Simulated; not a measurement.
Gd3Lu3Cu8Ge8: geometry relaxation (part 2 of 2)

The same run, continued: Gd3Lu3Cu8Ge8 (22 atoms in the cell); DFT PBE, scalar-relativistic, plane waves, PAW; cutoff 420 eV, 4×4×4 k-mesh, Gaussian smearing of 0.05 eV, collinear spins. The structure derives from a Materials Project entry. The run did not end well. It belongs to a series of runs on one base structure; here: 3 Gd, 3 Lu on the 6 sites of Gd, cell and atoms relaxed.

Geometry of the input (Å; fractional positions):
```
4.1961  -6.6612  0.0000
-4.1961  -6.6612  0.0000
2.0980  -3.3306  -6.9434
Lu 0.1341  -0.0026  0.7394
Gd 0.6351  0.4930  0.7380
Lu 0.2501  0.2513  0.0007
Gd 0.7514  0.7501  -0.0003
Gd 0.8568  0.0023  0.2682
Lu 0.3708  0.5048  0.2550
Cu 0.4266  0.0907  0.3366
Cu 0.9271  0.5950  0.3340
Cu 0.0719  0.4107  0.6630
Cu 0.5788  0.9044  0.6614
Cu 0.7647  0.0950  0.6652
Cu 0.2609  0.5949  0.6665
Cu 0.7308  0.4080  0.3377
Cu 0.2416  0.9025  0.3371
Ge 0.8463  0.3400  -0.0051
Ge 0.3511  0.8443  -0.0049
Ge 0.0369  0.2434  0.4312
Ge 0.5320  0.7510  0.4352
Ge 0.4656  0.2509  0.5635
Ge 0.9686  0.7455  0.5631
Ge 0.6526  0.1579  0.9955
Ge 0.1560  0.6570  0.9977
```

What the program printed, continued:
```
SCF iter   1: F=—  HF=-159696.531881 eV  |F-HF|=—  |Δ(HF+E_count)|=         —  Δρ=5.92e-1 (↑4.59e-1 ↓5.92e-1)  dr2=4.54e3  dr2_m=7.46e1  M=2.692 μB ∫|m|=4.528 μB  β_m=0.02  ethr=3.10e-3  ⟨swp⟩=5.0  Hψ=76679  notcnv=0  defer=8
Mixer restart at iter 1: flushing history
preconditioner: auto → Kerker (q_TF=auto, 2.734 Å⁻¹)  [metal: Δε(μ)=0.001 eV  Ē_g=14.463 eV  σ=0.050 eV  W_gap=0.01  n_scr=138 (ndim 8)  ℏωp=33.6 eV  f_vac=0.000  D(μ)=31.54/eV (n_scr^D=358)]
spin=Collinear: Kerker preconditioning applied to the charge; magnetization (m = ρ↑ − ρ↓) channel mixes plain (no charge-response kernel on spin).
SCF iter   2: F=—  HF=-159614.731540 eV  |F-HF|=—  |Δ(HF+E_count)|=    8.18e1  Δρ=4.86e-1 (↑3.55e-1 ↓4.86e-1)  dr2=2.98e3  dr2_m=5.52e1  M=3.806 μB ∫|m|=4.524 μB  β_m=0.03  ethr=3.10e-3  ⟨swp⟩=3.2  Hψ=28469  notcnv=0  defer=2811
Mixer restart at iter 2: flushing history
SCF iter   3: F=—  HF=-159586.174575 eV  |F-HF|=—  |Δ(HF+E_count)|=    2.86e1  Δρ=2.02e-1 (↑1.68e-1 ↓2.02e-1)  dr2=2.74e2  dr2_m=5.91e1  M=21.471 μB ∫|m|=23.129 μB  β_m=0.09  ethr=3.10e-3  ⟨swp⟩=3.7  Hψ=27110  notcnv=0  defer=2648
Mixer restart at iter 3: flushing history
SCF iter   4: F=—  HF=-159581.050907 eV  |F-HF|=—  |Δ(HF+E_count)|=    5.12e0  Δρ=1.81e-1 (↑1.45e-1 ↓1.81e-1)  dr2=1.99e2  dr2_m=5.08e1  M=21.470 μB ∫|m|=22.972 μB  β_m=0.13  ethr=3.10e-3  ⟨swp⟩=3.4  Hψ=35673  notcnv=0  defer=2588
Mixer restart at iter 4: flushing history
SCF iter   5: F=—  HF=-159575.539278 eV  |F-HF|=—  |Δ(HF+E_count)|=    5.51e0  Δρ=1.55e-1 (↑1.18e-1 ↓1.55e-1)  dr2=1.30e2  dr2_m=3.99e1  M=21.495 μB ∫|m|=22.763 μB  β_m=0.20  ethr=3.10e-3  ⟨swp⟩=3.2  Hψ=23160  notcnv=0  defer=2588
Mixer restart at iter 5: flushing history
SCF iter   6: F=—  HF=-159570.036263 eV  |F-HF|=—  |Δ(HF+E_count)|=    5.50e0  Δρ=1.23e-1 (↑8.78e-2 ↓1.23e-1)  dr2=7.35e1  dr2_m=2.68e1  M=21.568 μB ∫|m|=22.577 μB  β_m=0.34  ethr=3.10e-3  ⟨swp⟩=2.5  Hψ=27164  notcnv=0  defer=2634
Mixer restart at iter 6: flushing history
SCF iter   7: F=—  HF=-159564.856401 eV  |F-HF|=—  |Δ(HF+E_count)|=    5.18e0  Δρ=8.49e-2 (↑5.60e-2 ↓8.49e-2)  dr2=3.57e1  dr2_m=1.31e1  M=21.350 μB ∫|m|=22.203 μB  β_m=0.63  ethr=3.10e-3  ⟨swp⟩=3.2  Hψ=29480  notcnv=0  defer=2634
Mixer restart at iter 7: flushing history
SCF iter   8: F=—  HF=-159560.398458 eV  |F-HF|=—  |Δ(HF+E_count)|=    4.46e0  Δρ=3.72e-2 (↑2.52e-2 ↓3.72e-2)  dr2=1.74e1  dr2_m=1.85e0  M=20.877 μB ∫|m|=21.573 μB  β_m=0.30  ethr=3.10e-3  ⟨swp⟩=2.6  Hψ=34614  notcnv=0  defer=2687
Mixer restart at iter 8: flushing history
spin-set hold released at iteration 8 (site moments contracting): the magnetisation degrees of freedom join the quasi-Newton model from the next iteration; the mixer history was flushed
SCF iter   9: F=—  HF=-159564.070051 eV  |F-HF|=—  |Δ(HF+E_count)|=    3.67e0  Δρ=2.84e-2 (↑1.84e-2 ↓2.84e-2)  dr2=8.92e0  dr2_m=1.22e0  M=20.990 μB ∫|m|=21.659 μB  β_m=0.65  ethr=3.10e-3  ⟨swp⟩=2.2  Hψ=25108  notcnv=0  defer=2687
SCF iter  10: F=—  HF=-159569.990582 eV  |F-HF|=—  |Δ(HF+E_count)|=    5.92e0  Δρ=1.64e-1 (↑1.17e-2 ↓1.64e-1)  dr2=1.46e2  dr2_m=2.33e1  M=17.661 μB ∫|m|=18.044 μB  β_m=0.42  ethr=2.27e-3  ⟨swp⟩=4.1  Hψ=42324  notcnv=0  defer=2625  recentre
SCF iter  11: F=—  HF=-159568.355710 eV  |F-HF|=—  |Δ(HF+E_count)|=    1.63e0  Δρ=1.25e-2 (↑6.89e-3 ↓1.25e-2)  dr2=1.40e0  dr2_m=6.99e-2  M=21.235 μB ∫|m|=21.748 μB  β_m=0.52  ethr=2.27e-3  ⟨swp⟩=3.7  Hψ=35715  notcnv=0  defer=2797
SCF iter  12: F=—  HF=-159568.470837 eV  |F-HF|=—  |Δ(HF+E_count)|=   1.15e-1  Δρ=1.30e-2 (↑9.93e-3 ↓1.30e-2)  dr2=1.34e0  dr2_m=6.90e-2  M=21.182 μB ∫|m|=21.654 μB  β_m=0.57  ethr=3.55e-4  ⟨swp⟩=4.1  Hψ=37407  notcnv=0  defer=2632
SCF iter  13: F=—  HF=-159568.353256 eV  |F-HF|=—  |Δ(HF+E_count)|=   1.18e-1  Δρ=1.05e-2 (↑4.94e-3 ↓1.05e-2)  dr2=6.73e-1  dr2_m=8.09e-2  M=21.191 μB ∫|m|=21.632 μB  β_m=0.45  ethr=3.42e-4  ⟨swp⟩=3.9  Hψ=24875  notcnv=0  defer=2632
SCF iter  14: F=—  HF=-159568.294059 eV  |F-HF|=—  |Δ(HF+E_count)|=   5.92e-2  Δρ=8.56e-3 (↑1.40e-3 ↓8.56e-3)  dr2=3.92e-1  dr2_m=6.59e-2  M=21.199 μB ∫|m|=21.656 μB  β_m=0.73  ethr=1.71e-4  ⟨swp⟩=2.9  Hψ=30326  notcnv=0  defer=2633
SCF iter  15: F=—  HF=-159568.285925 eV  |F-HF|=—  |Δ(HF+E_count)|=   8.13e-3  Δρ=7.59e-3 (↑1.07e-3 ↓7.59e-3)  dr2=3.18e-1  dr2_m=4.86e-2  M=21.186 μB ∫|m|=21.626 μB  β_m=0.86  ethr=9.96e-5  ⟨swp⟩=2.7  Hψ=22303  notcnv=0  defer=2633
SCF iter  16: F=—  HF=-159568.253474 eV  |F-HF|=—  |Δ(HF+E_count)|=   3.25e-2  Δρ=5.87e-3 (↑7.02e-4 ↓5.87e-3)  dr2=1.73e-1  dr2_m=3.15e-2  M=21.190 μB ∫|m|=21.629 μB  β_m=0.75  ethr=8.09e-5  ⟨swp⟩=3.5  Hψ=26113  notcnv=0  defer=2634
SCF iter  17: F=—  HF=-159568.241723 eV  |F-HF|=—  |Δ(HF+E_count)|=   1.18e-2  Δρ=4.58e-3 (↑5.07e-4 ↓4.58e-3)  dr2=1.17e-1  dr2_m=1.73e-2  M=21.187 μB ∫|m|=21.624 μB  β_m=0.55  ethr=4.39e-5  ⟨swp⟩=2.3  Hψ=24514  notcnv=0  defer=2638
SCF iter  18: F=—  HF=-159568.224275 eV  |F-HF|=—  |Δ(HF+E_count)|=   1.74e-2  Δρ=1.28e-3 (↑1.28e-3 ↓1.28e-3)  dr2=4.06e-2  dr2_m=7.30e-5  M=21.172 μB ∫|m|=21.589 μB  β_m=0.56  ethr=2.98e-5  ⟨swp⟩=3.9  Hψ=33259  notcnv=0  defer=2638
SCF iter  19: F=—  HF=-159568.218060 eV  |F-HF|=—  |Δ(HF+E_count)|=   6.21e-3  Δρ=8.61e-4 (↑7.94e-4 ↓8.61e-4)  dr2=1.27e-2  dr2_m=2.32e-4  M=21.182 μB ∫|m|=21.605 μB  β_m=0.47  ethr=1.03e-5  ⟨swp⟩=2.1  Hψ=32874  notcnv=0  defer=2665
SCF iter  20: F=—  HF=-159568.216966 eV  |F-HF|=—  |Δ(HF+E_count)|=   1.09e-3  Δρ=6.63e-4 (↑5.48e-4 ↓6.63e-4)  dr2=6.06e-3  dr2_m=1.09e-4  M=21.185 μB ∫|m|=21.609 μB  β_m=0.40  ethr=3.23e-6  ⟨swp⟩=2.5  Hψ=30955  notcnv=0  defer=2665
SCF iter  21: F=—  HF=-159568.216024 eV  |F-HF|=—  |Δ(HF+E_count)|=   9.42e-4  Δρ=1.48e-4 (↑1.37e-4 ↓1.48e-4)  dr2=1.11e-3  dr2_m=9.44e-7  M=21.183 μB ∫|m|=21.607 μB  β_m=0.42  ethr=1.54e-6  ⟨swp⟩=2.0  Hψ=29848  notcnv=0  defer=2665
SCF iter  22: F=—  HF=-159568.215767 eV  |F-HF|=—  |Δ(HF+E_count)|=   2.58e-4  Δρ=7.68e-5 (↑5.58e-5 ↓7.68e-5)  dr2=6.79e-5  dr2_m=2.68e-6  M=21.186 μB ∫|m|=21.610 μB  β_m=0.42  ethr=2.82e-7  ⟨swp⟩=2.0  Hψ=29375  notcnv=0  defer=2665
SCF iter  23: F=—  HF=-159568.216073 eV  |F-HF|=—  |Δ(HF+E_count)|=   3.06e-4  Δρ=4.99e-5 (↑3.75e-5 ↓4.99e-5)  dr2=3.03e-5  dr2_m=9.22e-7  M=21.186 μB ∫|m|=21.611 μB  β_m=0.43  ethr=1.73e-8  ⟨swp⟩=2.8  Hψ=32086  notcnv=0  defer=2666
SCF iter  24: F=—  HF=-159568.216071 eV  |F-HF|=—  |Δ(HF+E_count)|=   2.14e-6  Δρ=3.35e-5 (↑3.24e-5 ↓3.35e-5)  dr2=1.35e-5  dr2_m=9.22e-8  M=21.186 μB ∫|m|=21.611 μB  β_m=0.49  ethr=7.71e-9  ⟨swp⟩=2.0  Hψ=28866  notcnv=0  defer=2666
SCF iter  25: F=—  HF=-159568.216072 eV  |F-HF|=—  |Δ(HF+E_count)|=   1.41e-6  Δρ=2.47e-5 (↑2.14e-5 ↓2.47e-5)  dr2=6.02e-6  dr2_m=8.69e-8  M=21.186 μB ∫|m|=21.611 μB  β_m=0.48  ethr=3.43e-9  ⟨swp⟩=2.8  Hψ=30037  notcnv=0  defer=2666
SCF iter  26: F=—  HF=-159568.216072 eV  |F-HF|=—  |Δ(HF+E_count)|=   3.79e-7  Δρ=1.26e-5 (↑8.88e-6 ↓1.26e-5)  dr2=1.41e-6  dr2_m=5.14e-8  M=21.186 μB ∫|m|=21.611 μB  β_m=0.60  ethr=1.53e-9  ⟨swp⟩=2.6  Hψ=29983  notcnv=0  defer=2666
SCF iter  27: F=—  HF=-159568.216072 eV  |F-HF|=—  |Δ(HF+E_count)|=   2.00e-7  Δρ=1.05e-5 (↑8.53e-6 ↓1.05e-5)  dr2=1.24e-6  dr2_m=1.61e-8  M=21.186 μB ∫|m|=21.611 μB  β_m=0.56  ethr=3.59e-10  ⟨swp⟩=2.8  Hψ=35773  notcnv=0  defer=2666
SCF iter  28: F=—  HF=-159568.216072 eV  |F-HF|=—  |Δ(HF+E_count)|=   1.18e-7  Δρ=7.93e-6 (↑7.44e-6 ↓7.93e-6)  dr2=7.81e-7  dr2_m=7.72e-10  M=21.186 μB ∫|m|=21.611 μB  β_m=0.51  ethr=3.15e-10  ⟨swp⟩=2.2  Hψ=29084  notcnv=0  defer=2666
SCF iter  29: F=—  HF=-159568.216072 eV  |F-HF|=—  |Δ(HF+E_count)|=   7.90e-8  Δρ=4.14e-6 (↑3.87e-6 ↓4.14e-6)  dr2=2.49e-7  dr2_m=1.10e-9  M=21.186 μB ∫|m|=21.611 μB  β_m=0.47  ethr=1.99e-10  ⟨swp⟩=2.5  Hψ=29381  notcnv=0  defer=2666
iter 30 did not close the SCF: its close was put off until two iterations running show no level that it waits for move by more than its bar (scf_convergence_deferred on its scf_iter line)
SCF iter  30: F=-159568.216072 eV  HF=-159568.216072 eV  |F-HF|=5.35e-8  |Δ(HF+E_count)|=   3.36e-8  Δρ=1.77e-6 (↑1.59e-6 ↓1.77e-6)  dr2=6.74e-8  dr2_m=8.07e-10  M=21.186 μB ∫|m|=21.611 μB  β_m=0.56  ethr=2.54e-11  ⟨swp⟩=13.2  Hψ=128259  notcnv=0
iter 31 did not close the SCF: its close was put off until two iterations running show no level that it waits for move by more than its bar (scf_convergence_deferred on its scf_iter line)
SCF iter  31: F=-159568.216072 eV  HF=-159568.216072 eV  |F-HF|=2.97e-8  |Δ(HF+E_count)|=   3.99e-9  Δρ=8.66e-7 (↑8.66e-7 ↓8.36e-7)  dr2=3.23e-8  dr2_m=4.80e-11  M=21.186 μB ∫|m|=21.611 μB  β_m=0.58  ethr=1.72e-11  ⟨swp⟩=2.6  Hψ=56559  notcnv=0
SCF iter  32: F=-159568.216072 eV  HF=-159568.216072 eV  |F-HF|=9.37e-9  |Δ(HF+E_count)|=   2.24e-9  Δρ=7.41e-7 (↑6.40e-7 ↓7.41e-7)  dr2=1.04e-8  dr2_m=4.80e-11  M=21.186 μB ∫|m|=21.611 μB  ethr=8.22e-12  ⟨swp⟩=2.0  Hψ=58977  notcnv=0
SCF 1 converged in 32 iterations: F = -159568.216072 eV  dr2 = 1.04e-8
  greatest PAW one-centre occupation: 1.000 electrons in one spin orbital (limit 2), on the Cu atom at site 12 (counted from 0), in its partial waves of l = 0
relax step   1: F+E_penalty+E_count = -159568.21607171 eV  Δ(F+E_penalty+E_count) = +0.000e0 eV  max|allowed force component| = 6.214e-1 eV/Å  Δτ_max = 0.0000 Å  P = +0.243 GPa  Ω = 388.149 Å³  (32 SCF iters, dr2 threshold 1.00e-7 eV, accepted)
Crystal: 22 atoms, lattice volume = 387.938 Å³
Basis set: ecut = 420 eV, 7583 PW (Γ), exchange–correlation on 108×108×108 points (8 copies of the dense FFT grid, shifted against one another)
Initial density: handed on by an earlier stage of this run
Starting moments: Σ|m| = 21 μB on 3 of 22 sites; this step starts from the density that it was given
Initial wavefunctions: those handed on with the density
iter 1 solved again at ethr=1.06e-4 eV; its pass at ethr=3.10e-3 eV (dr2=4.17e-1 eV) is discarded
SCF iter   1: F=—  HF=-159565.189984 eV  |F-HF|=—  |Δ(HF+E_count)|=         —  Δρ=5.02e-2 (↑4.23e-2 ↓5.02e-2)  dr2=4.19e-1  dr2_m=7.58e0  M=21.227 μB ∫|m|=21.671 μB  β_m=0.30  ethr=1.06e-4  ⟨swp⟩=3.0  Hψ=93956  notcnv=0
preconditioner: auto → Kerker (q_TF=auto, 2.734 Å⁻¹)  [metal: Δε(μ)=0.019 eV  Ē_g=14.680 eV  σ=0.050 eV  W_gap=0.20  n_scr=138 (ndim 8)  ℏωp=33.6 eV  f_vac=0.000  D(μ)=4.07/eV (n_scr^D=16)]
spin=Collinear: Kerker preconditioning applied to the charge; magnetization (m = ρ↑ − ρ↓) channel mixes plain (no charge-response kernel on spin).
SCF iter   2: F=—  HF=-159566.707599 eV  |F-HF|=—  |Δ(HF+E_count)|=    1.52e0  Δρ=3.65e-2 (↑3.09e-2 ↓3.65e-2)  dr2=2.64e-1  dr2_m=4.02e0  M=21.218 μB ∫|m|=21.650 μB  β_m=0.65  ethr=1.06e-4  ⟨swp⟩=2.8  Hψ=38796  notcnv=0
SCF iter   3: F=—  HF=-159568.305289 eV  |F-HF|=—  |Δ(HF+E_count)|=    1.60e0  Δρ=3.22e-3 (↑3.21e-3 ↓3.22e-3)  dr2=1.51e-1  dr2_m=8.92e-4  M=21.220 μB ∫|m|=21.653 μB  β_m=0.55  ethr=6.71e-5  ⟨swp⟩=5.3  Hψ=65598  notcnv=0  defer=1
SCF iter   4: F=—  HF=-159568.271137 eV  |F-HF|=—  |Δ(HF+E_count)|=   3.42e-2  Δρ=1.60e-3 (↑1.50e-3 ↓1.60e-3)  dr2=3.63e-2  dr2_m=4.84e-4  M=21.204 μB ∫|m|=21.626 μB  β_m=0.60  ethr=3.84e-5  ⟨swp⟩=2.7  Hψ=39266  notcnv=0  defer=1269
SCF iter   5: F=—  HF=-159568.267721 eV  |F-HF|=—  |Δ(HF+E_count)|=   3.42e-3  Δρ=1.26e-3 (↑1.11e-3 ↓1.26e-3)  dr2=2.57e-2  dr2_m=1.79e-4  M=21.198 μB ∫|m|=21.614 μB  β_m=0.49  ethr=9.24e-6  ⟨swp⟩=2.9  Hψ=35424  notcnv=0  defer=1513
SCF iter   6: F=—  HF=-159568.263174 eV  |F-HF|=—  |Δ(HF+E_count)|=   4.55e-3  Δρ=2.87e-4 (↑2.53e-4 ↓2.87e-4)  dr2=4.74e-3  dr2_m=9.65e-6  M=21.202 μB ∫|m|=21.623 μB  β_m=0.62  ethr=6.53e-6  ⟨swp⟩=2.0  Hψ=31690  notcnv=0  defer=1634
SCF iter   7: F=—  HF=-159568.262419 eV  |F-HF|=—  |Δ(HF+E_count)|=   7.56e-4  Δρ=2.70e-4 (↑2.70e-4 ↓2.61e-4)  dr2=1.59e-3  dr2_m=4.32e-6  M=21.201 μB ∫|m|=21.623 μB  β_m=0.63  ethr=1.21e-6  ⟨swp⟩=2.0  Hψ=29377  notcnv=0  defer=1634
SCF iter   8: F=—  HF=-159568.262513 eV  |F-HF|=—  |Δ(HF+E_count)|=   9.40e-5  Δρ=3.04e-4 (↑3.04e-4 ↓3.03e-4)  dr2=1.15e-3  dr2_m=3.68e-6  M=21.200 μB ∫|m|=21.621 μB  β_m=0.51  ethr=4.04e-7  ⟨swp⟩=2.9  Hψ=30009  notcnv=0  defer=1634
SCF iter   9: F=—  HF=-159568.262294 eV  |F-HF|=—  |Δ(HF+E_count)|=   2.19e-4  Δρ=5.15e-5 (↑5.15e-5 ↓5.06e-5)  dr2=5.91e-5  dr2_m=2.93e-7  M=21.200 μB ∫|m|=21.622 μB  β_m=0.50  ethr=2.93e-7  ⟨swp⟩=2.3  Hψ=29616  notcnv=0  defer=1652
SCF iter  10: F=—  HF=-159568.262276 eV  |F-HF|=—  |Δ(HF+E_count)|=   1.80e-5  Δρ=3.15e-5 (↑3.07e-5 ↓3.15e-5)  dr2=1.65e-5  dr2_m=2.11e-7  M=21.200 μB ∫|m|=21.622 μB  β_m=0.54  ethr=1.50e-8  ⟨swp⟩=2.1  Hψ=30012  notcnv=0  defer=1653
SCF iter  11: F=—  HF=-159568.262274 eV  |F-HF|=—  |Δ(HF+E_count)|=   1.62e-6  Δρ=1.85e-5 (↑1.67e-5 ↓1.85e-5)  dr2=4.85e-6  dr2_m=2.07e-7  M=21.200 μB ∫|m|=21.621 μB  β_m=0.65  ethr=4.20e-9  ⟨swp⟩=2.0  Hψ=29096  notcnv=0  defer=1653
```

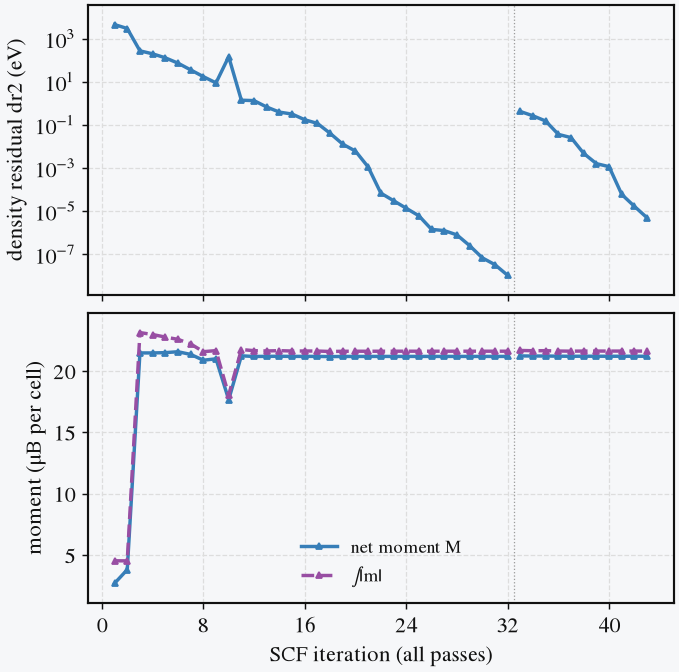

**Figure 1.** Convergence of the self-consistent field: density residual dr2 and magnetic moment against the SCF iteration. Dotted lines part the SCF passes that the log prints in full. The net moment goes from 2.7 to 21.2 μB per cell.

What the run reported:

| quantity | value |
| --- | --- |
| outcome | stopped at the time limit |
| hardware | 8 threads of Arm Neoverse V2, 24 GiB of memory available, shared host |
| wall time | 11 min (CPU time 86 min) |
| peak memory | 6.8 GiB |

The run was cut off by its time limit, so the output is incomplete. The electronic state found may not be the lowest one.
